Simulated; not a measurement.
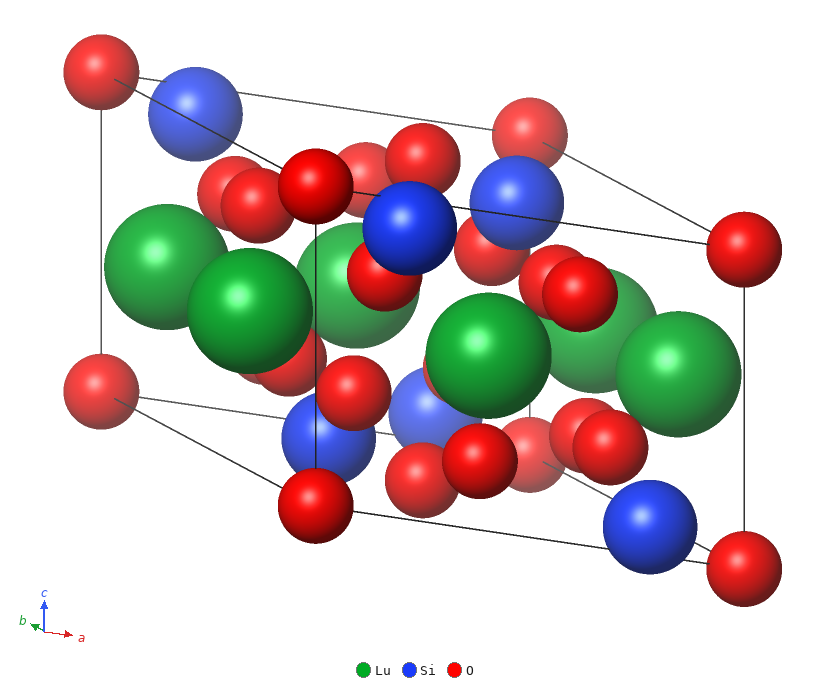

A spheres-only rendering, viewed slightly off an axis. The parallelepiped is the conventional unit cell.

Lu₂Si₂O₇, space group C2/m (No. 12), a = 6.75 Å, b = 8.82 Å, c = 4.71 Å, α = 90.00°, β = 101.99°, γ = 90.00°.

Computational set-up: unnamed code, DFT, PAW plane waves, PBE, an energy cutoff of 420 eV, k-points about 0.24 Å⁻¹ apart, Fermi-Dirac smearing of 0.1 eV, no spin polarisation.

What is the band gap, if any?

Answer. An insulator at this level, with a gap of 4.79 eV on the k-mesh (the true edges may lie between mesh points, so the gap can be somewhat smaller).

Give the pressure and its sign.

Answer. The computed pressure is 6.4 GPa (compressed: it would expand).

About the cell: it is a measured structure from the Crystallography Open Database, scaled to 99.6 % of the listed volume, and it is unrelaxed. It was run through an electronic-structure code as a DFT input.

At this level of theory the cell isn't at rest (compressed, at 6 GPa), so its distances can differ from those at equilibrium, the more so the softer the solid.

The run behind this (11 atoms in its input) needed 55 s of wall time on one thread (processor not recorded). The program was a development build.
